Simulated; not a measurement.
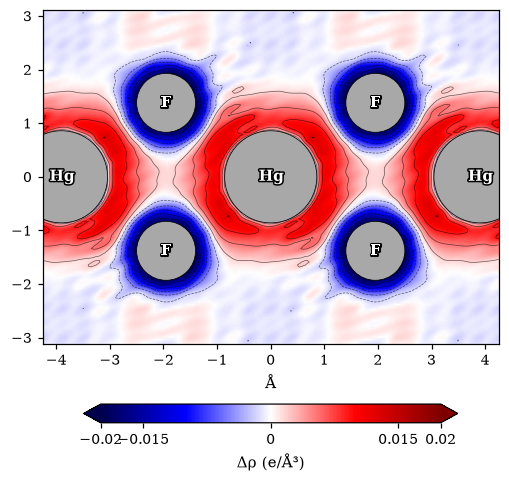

HgF$_{2}$. Difference of the valence pseudo-densities of two functionals at the same geometry, on the (11̄0) plane of the calculation cell: one of PBE and r2SCAN less the other.

Both computed with an electronic-structure code (plane waves, PAW), on the same k-point mesh. Grey discs cover the atomic cores.

```
CELL_PARAMETERS angstrom
0.00000 2.76010 2.76010
2.76010 0.00000 2.76010
2.76010 2.76010 0.00000
ATOMIC_POSITIONS crystal
Hg 0.00000 0.00000 0.00000
F 0.75000 0.75000 0.75000
F 0.25000 0.25000 0.25000
```

Which was subtracted from which, and what does the map show?

It is PBE less r2SCAN. Against r2SCAN, PBE gives more density around Hg (+0.010 e/Å³ on average at 1.0 Å from the nucleus), less density around F (−0.013 e/Å³ on average at 0.7 Å from the nucleus) and a change of +0.011 e/Å³ at the midpoint of Hg–F.

Wall-clock times with 3 atoms in the input: PBE band structure, 1.4 s; r2SCAN+rVV10 relaxation, 15 s. They ran on 2 threads of AMD EPYC 7R13 (Zen 3). Each time covers all that its run computed. The hosts were shared with other jobs. The program was a development build.
